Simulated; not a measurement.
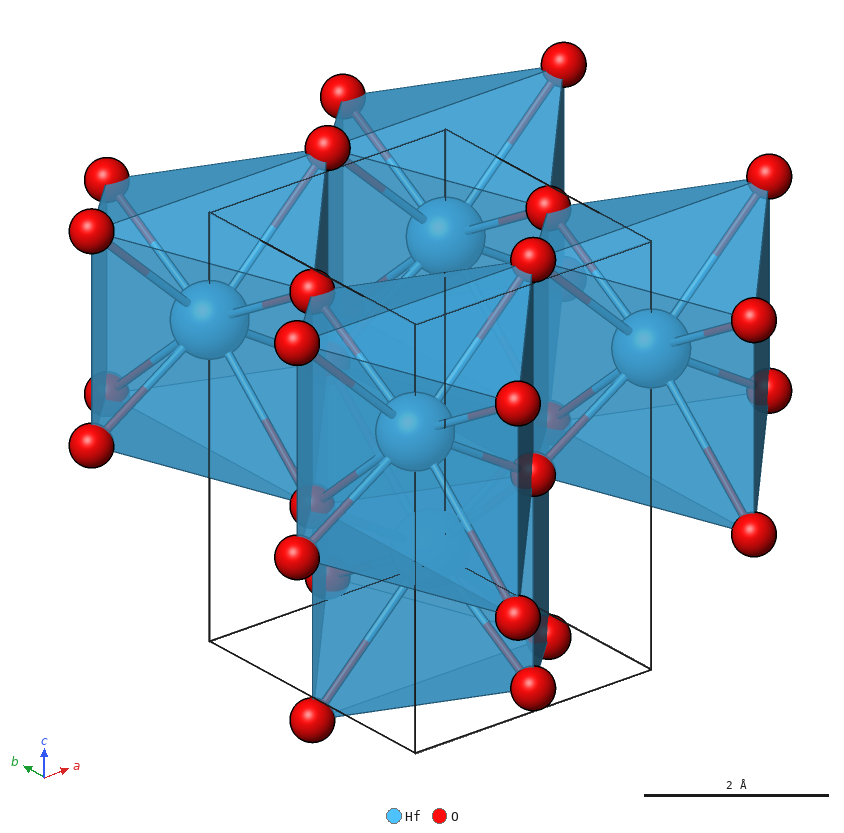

Drawn in the polyhedral manner and seen from a general direction. The parallelepiped is the conventional unit cell. Some atoms of the next cells are drawn as well.

HfO2, space group Pmmn (No. 59), a = 3.31 Å, b = 3.58 Å, c = 5.20 Å, α = 90.00°, β = 90.00°, γ = 90.00°.

Level of theory and settings: DFT r2SCAN, scalar-relativistic, plane waves, PAW, a cutoff energy of 500 eV, 6×6×6 k-points, Gaussian smearing of 0.05 eV, no spin polarisation.

> Classify it as metallic or gapped, with the value.

An insulator at this level, with a gap of 5.40 eV on the k-mesh (the true edges may lie between mesh points, so the gap can be somewhat smaller).

> State the hydrostatic pressure.

The computed pressure is 26.9 GPa (compressed: it would expand). The stress isn't hydrostatic: its largest component is 48.1 GPa in size.

The model was built from a structure listed in the Materials Project. The cell was then strained or its atoms displaced on purpose. It went into a calculation with the program.

At this level of theory the run's own cell isn't at rest (compressed, at 27 GPa and forces up to 2.1 eV/Å), so its distances can differ from those at equilibrium, the more so the softer the solid.

The r2SCAN single point behind this (6 atoms in its input) took 43 s (wall time) on one thread of Intel Xeon at 2.5 GHz (Skylake/Cascade Lake), with a peak memory of 0.59 GiB. Launch command: `dft run input.yaml --threads 1 --pin off --max-ram 2560MiB --backend cpu --events-out ev --progress --plain --runs-dir out`. The host was shared, and the program was a development build.
